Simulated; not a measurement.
Take the following structure.

```
K Cd F
1.0
     4.38209    0.00000    0.00000
     0.00000    4.38209    0.00000
     0.00000    0.00000    4.38209
K Cd F
1 1 3
Direct
  0.00000 0.00000 0.00000
  0.50000 0.50000 0.50000
  0.00000 0.50000 0.50000
  0.50000 0.00000 0.50000
  0.50000 0.50000 0.00000
```

Characterise the structure given above.

Answer. It has the composition KCdF3. Space group Pm-3m (No. 221), lattice primitive cubic. In terms of structure types, this is cubic perovskite. The cell comprises 1 formula unit: 1 K, 1 Cd, 3 F. The polyhedra are CdF6 octahedra; they share corners. Each K has twelve F in a cuboctahedral arrangement at 3.10 Å. Each Cd has six F in an octahedral arrangement at 2.19 Å. F bonds to four K and two Cd in a distorted octahedral arrangement (3.10 Å to K, 2.19 Å to Cd). The bonds build a three-dimensional framework.

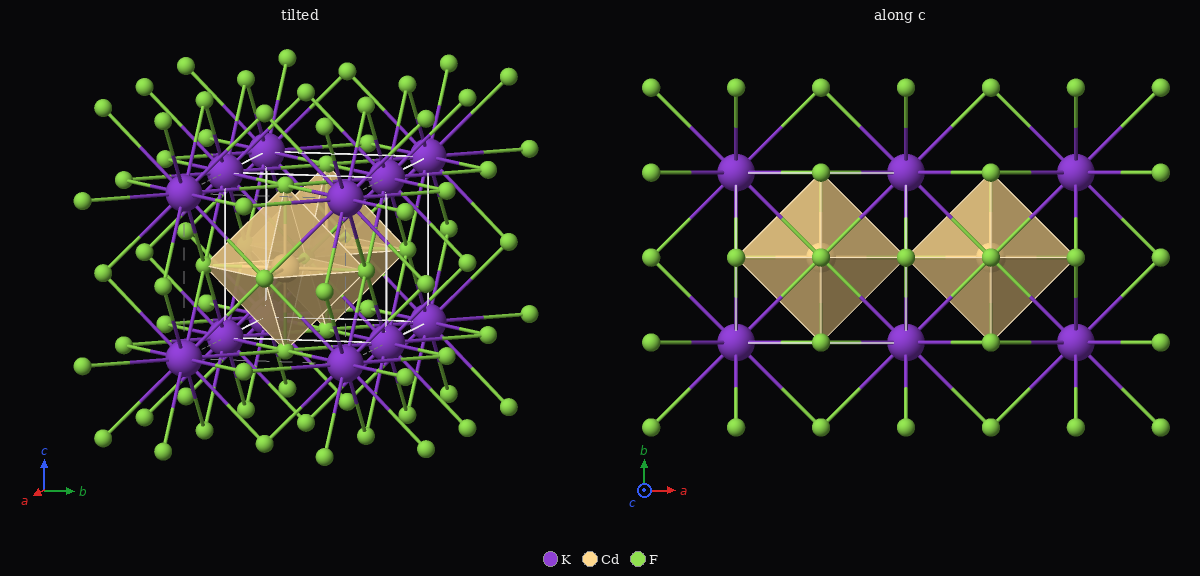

The image is a polyhedral drawing of a crystal, viewed slightly off an axis and along the c axis. The picture spans 2×1×1 cells, one conventional unit cell being drawn with solid lines. Some atoms of the next cells are drawn as well.

Its origin is a structure listed in the Materials Project. Earlier steps of the study may have refined or changed the cell and positions. It was run through an electronic-structure code as a DFT input.

Cost: the PBEsol single point behind this (5 atoms in its input) took 2.8 s (wall time) on one thread (processor not recorded). The program was a development build.
